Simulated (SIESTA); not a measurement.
**Energy of InAg3 along an even scaling of the cell**

System: InAg3 (Pm-3m, 4 atoms in the cell).
Method: Kohn-Sham DFT of a periodic cell, PBEsol, PseudoDojo 0.4 standard, converted to PSML, no spin polarisation (SIESTA 5.4.2).

The 7 runs differ only in the geometry, by an even scaling of the cell at fixed fractional positions. The structure derives from an entry of the Crystallography Open Database.

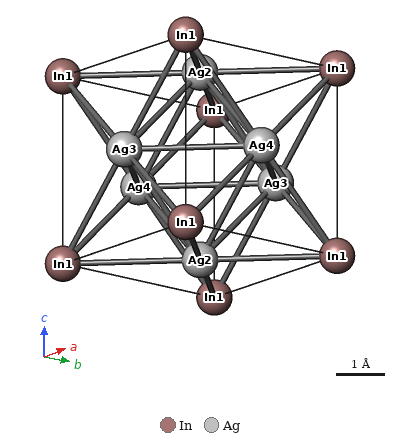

Figure 1. The structure of run 4 (ball-and-stick view of the cell of the calculation, seen at an oblique angle; atoms are numbered from 1 in the order of the input). An atom can appear more than once, as a periodic image.

### Input of run 4
```
SystemName                      InAg3
SystemLabel                     InAg3
NumberOfSpecies                 2
NumberOfAtoms                   4
%block ChemicalSpeciesLabel
  1  49 In
  2  47 Ag
%endblock ChemicalSpeciesLabel

LatticeConstant                 1.0 Ang
%block LatticeVectors
     4.1440000000     0.0000000000     0.0000000000
     0.0000000000     4.1440000000     0.0000000000
     0.0000000000     0.0000000000     4.1440000000
%endblock LatticeVectors
AtomicCoordinatesFormat         Fractional
%block AtomicCoordinatesAndAtomicSpecies
     0.0000000000     0.0000000000     0.0000000000  1  In
     0.5000000000     0.5000000000     0.0000000000  2  Ag
     0.5000000000     0.0000000000     0.5000000000  2  Ag
     0.0000000000     0.5000000000     0.5000000000  2  Ag
%endblock AtomicCoordinatesAndAtomicSpecies

%block kgrid.MonkhorstPack
    7   0   0  0.0
    0   7   0  0.0
    0   0   7  0.0
%endblock kgrid.MonkhorstPack
XC.Functional                   GGA
XC.Authors                      PBEsol
PAO.BasisSize                   DZP
PAO.EnergyShift                 0.003 Ry
Mesh.Cutoff                     800 Ry
OccupationFunction              FD
ElectronicTemperature           0.05 eV
MaxSCFIterations                120
SCF.MustConverge                false
SCF.Mixer.Method                Pulay
SCF.Mixer.Weight                0.25
SCF.Mixer.History               8
SCF.DM.Tolerance                5.0e-05
SCF.H.Tolerance                 1.0e-03 eV
WriteForces                     true
Charge.Mulliken                 end
%block PAO.Basis
  In 4
  n=5 0 2
    6.955 0.000
  n=5 1 2
    9.500 0.000
  n=4 2 2
    4.114 0.000
  n=5 2 1
    9.500
  Ag 5
  n=4 0 2
    2.721 0.000
  n=5 0 2
    7.906 0.000
  n=4 1 2
    3.101 0.000
  n=5 1 1
    7.906
  n=4 2 2
    5.119 0.000
%endblock PAO.Basis
```

Command:
```bash
siesta < InAg3.fdf > InAg3.out 2>&1
```

Run 6 differs from it as follows:
```diff
-     4.1440000000     0.0000000000     0.0000000000
-     0.0000000000     4.1440000000     0.0000000000
-     0.0000000000     0.0000000000     4.1440000000
+     4.1985325694     0.0000000000     0.0000000000
+     0.0000000000     4.1985325694     0.0000000000
+     0.0000000000     0.0000000000     4.1985325694
```

### Results, with one run withheld

```tsv
run	volume per atom (Å³)	free energy per atom, from the lowest run given (meV)	pressure (GPa)
1	16.723	31.91	9.16
2	17.079	15.01	6.10
3	17.435	4.63	3.31
4	17.791	0.00	0.88
5	18.147	0.60	−1.38
6	18.503	?	?
7	18.858	14.98	−4.89
```

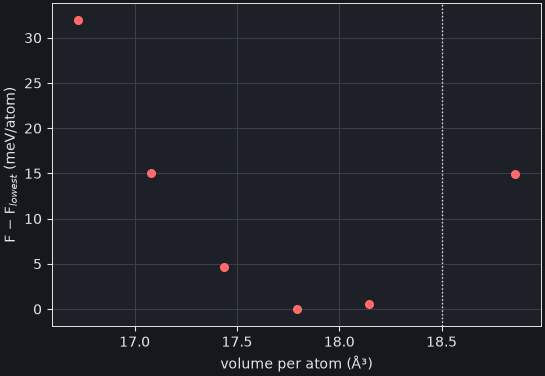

Figure 2. Free energy per atom of the runs given; the dotted line marks run 6.

What should run 6 give?

A cubic polynomial in V^(−2/3) (the Birch–Murnaghan form), fitted to the 6 runs given, misses them by at most 0.02 meV per atom. With x = V^(−2/3) − 0.14752 Å⁻², it reads F = 1.201 + 2025.8 x + 6.6884e+05 x² + 1.8465e+06 x³ (meV per atom). At run 6 it gives 5.75 meV per atom, and the run itself gives 5.85. The slope of the fit gives a pressure −dF/dV of −3.28 GPa there, and the run prints −3.27 GPa. The fit has its minimum at 17.926 Å³ per atom, where V d²F/dV² gives 112 GPa: the bulk modulus at this level, since symmetry fixes the shape and the positions.

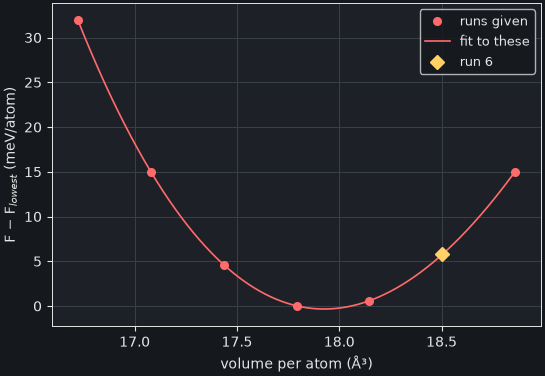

Figure 3. The fit and the withheld run.

### Some lines of the output (run 6)
```
[...]
outcell: Cell volume (Ang**3)        :     74.0104
stepf: Fermi-Dirac step function
siesta: Etot    =    -14439.160544
siesta: FreeEng =    -14439.170154
        iscf     Eharris(eV)        E_KS(eV)     FreeEng(eV)     dDmax    Ef(eV) dHmax(eV)
siesta: E_KS(eV) =           -14448.0306
siesta: E_KS - E_eggbox =    -14448.0306
siesta: Etot    =    -14448.030588
siesta: FreeEng =    -14448.037667
siesta:         Fermi =      -3.504183
siesta: Cell volume =         74.010371 Ang**3
    Orbital volume contribution        =           5.152783 eV
```

Notes: Points of doubt noted for this run: mulliken charges of long orbitals. With a small basis of atomic orbitals these values can differ much from converged plane-wave results.

Run times: 7 timed runs behind this (PBEsol single point; inputs of 4 atoms) took 96 s to 2.4 min of wall time each (median 1.9 min), on one thread of Intel Xeon 6975P-C (Granite Rapids). The hosts were shared with other jobs.
